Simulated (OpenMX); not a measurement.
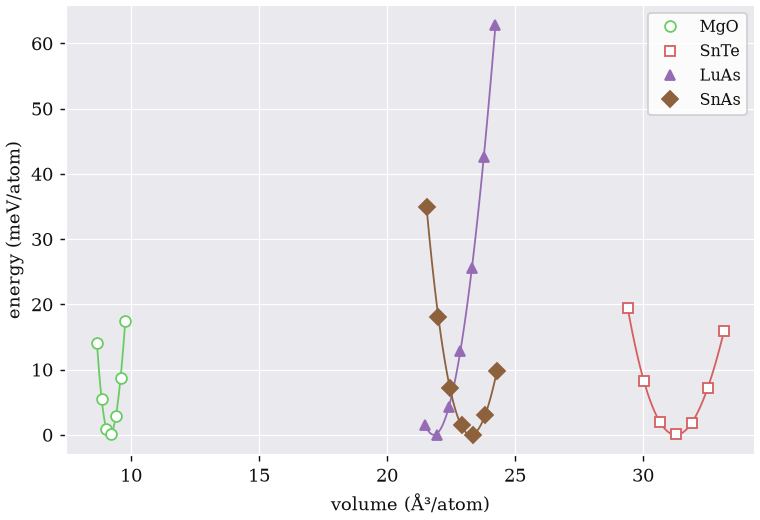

The picture above shows the energy against volume, with one curve for each compound, for LuAs, MgO, SnAs and SnTe (all in space group Fm-3m (No. 225)).

Calculation (OpenMX 3.8.5): DFT in numerical atomic orbitals with pseudopotentials, no spin polarisation; energies at scaled volumes of the given cell, shape and fractions fixed, counted from the fit's minimum, third-order Birch-Murnaghan fit. Level: LDA.

occupations Fermi–Dirac; smearing width 0.05 eV; potentials OpenMX 2013 LDA set.

Settings that differ: MgO: k mesh 11×11×11; SnTe: k mesh 7×7×7; LuAs: k mesh 9×9×9; SnAs: k mesh 9×9×9.

Question: Order the curves by fitted equilibrium volume, smallest first.

Answer: MgO 9.166, LuAs 21.827, SnAs 23.272, SnTe 31.281 Å³/atom.

Question: Order the curves by fitted bulk modulus, smallest first.

Answer: SnTe 49.7, SnAs 75.7, LuAs 90.1, MgO 153.5 GPa.

Caveats: few d functions beyond semicore (SnTe, LuAs, SnAs).

Cost: 28 of the runs behind this (LDA single point; inputs of 2 atoms) took 59 s to 4.4 min of wall time each (median 2.4 min), on one thread of various Arm Neoverse and Intel Xeon processors. Launch command of the longest: `openmx MgO.dat -nt 1 > MgO.std`. The hosts were shared with other jobs, which can slow a run.
